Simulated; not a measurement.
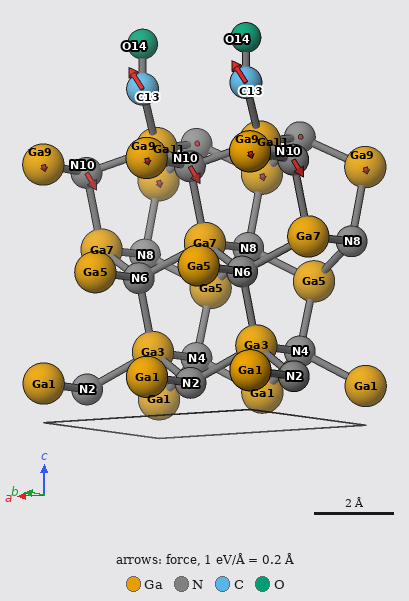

Starting geometry of a slab of composition Ga6CN6O (cut from the P6_3mc phase) with the computed forces as red arrows. A ball-and-stick model of the 2 × 1 repeat of the cell, outlined in the plane, without the vacuum, seen from a free direction.

Case: CO put at a hollow Ga-N-N site. The slab is the (1 0 0) face of GaN with CO on it. 6 atoms are held fixed.

Level of theory: DFT PBEsol, scalar-relativistic, plane waves, PAW.

Input file:
```yaml
crystal:
  lattice:
    - [3.1825784895, 0.0, 0.0]
    - [0.0, 5.1854260771, 0.0]
    - [0.0, 0.0, 26.5811189168]
  atoms:
    - { symbol: Ga, position: [0.0, 0.000805893, 0.3197758539] }
    - { symbol: "N", position: [0.0, 0.624194107, 0.3197758539] }
    - { symbol: Ga, position: [0.5, 0.500805893, 0.3543391572] }
    - { symbol: "N", position: [0.5, 0.124194107, 0.3543391572] }
    - { symbol: Ga, position: [0.5, 0.000805893, 0.4234657637] }
    - { symbol: "N", position: [0.5, 0.624194107, 0.4234657637] }
    - { symbol: Ga, position: [0.0, 0.4984750074, 0.4559036812] }
    - { symbol: "N", position: [0.0, 0.1231761895, 0.4568776148] }
    - { symbol: Ga, position: [0.0, 0.0041526098, 0.5299466589] }
    - { symbol: "N", position: [0.0, 0.6291486225, 0.5276320911] }
    - { symbol: Ga, position: [0.5, 0.4697273512, 0.5506572354] }
    - { symbol: "N", position: [0.5, 0.1235442761, 0.5599901978] }
    - { symbol: C, position: [0.3333333333, 0.7408067499, 0.6021253692] }
    - { symbol: O, position: [0.3333333333, 0.7408067499, 0.6453891612] }
basis:
  ecutwfc: 420
kpoints:
  mp_grid: { grid: [8, 5, 1] }
hamiltonian:
  xc: pbesol
scf:
  occupations: { method: gaussian, width: 0.05 }
output:
  forces: true
  eigenvalues: true
  write_density: true
  write_potential: true
  elf: true
  volumetric_format: npy
relax:
  adjacent_minimum: "off"
  f_tol: 0.03
  max_steps: 70
  constraints: [{ sites: [0, 1, 2, 3, 4, 5] }]
efield:
  axis: 3
  dipole_correction: true
  ramp_width: 0.04
```

Launched with:
```bash
dft run input.yaml --threads 2 --pin off --max-ram 5120MiB --backend cpu --events-out ev --progress --plain --runs-dir out
```

**Is this structure relaxed? If not, where do the atoms go?**

It isn't relaxed: the largest force vector, on C13, is 3.63 eV/Å. The final displacements have little in common with the starting forces (cosine between the two patterns 0.24). O14 moves most: 1.46 Å within the plane. By element the largest moves are O 1.46 Å, C 1.16 Å, Ga 0.61 Å, N 0.12 Å. The cell doesn't change. Among the contacts that change: N12–C13 2.340 → 1.470 Å, Ga11–N12 1.812 → 2.222 Å, Ga11–C13 2.032 → 2.238 Å, Ga9–N12 1.885 → 1.995 Å. New near contacts form, among them: N12–C13 (2.34 → 1.47 Å). Among the angles between lasting bonds that change: N12–Ga11–C13 126.4° → 154.9°, N10–Ga11–C13 72.3° → 94.9°, N10–Ga11–N12 118.5° → 100.2°. After 13 accepted moves (16 points after the start) the energy has fallen by 1.486 eV per cell of the calculation. The largest force component left free by the constraints goes from 3 to 0.021 eV/Å. The line search rejected the trial steps at points 13, 15 of the run, counted from 0. 1 step only repeated the SCF at the same geometry. The run took 4.2 min on 2 threads of AMD EPYC 9R45 96-Core Processor (Zen 5) (shared host), peak memory 1.1 GiB.

Limits of the set-up: the periodic images lie only 3.2 Å apart, so the values are limited by the cell's size.
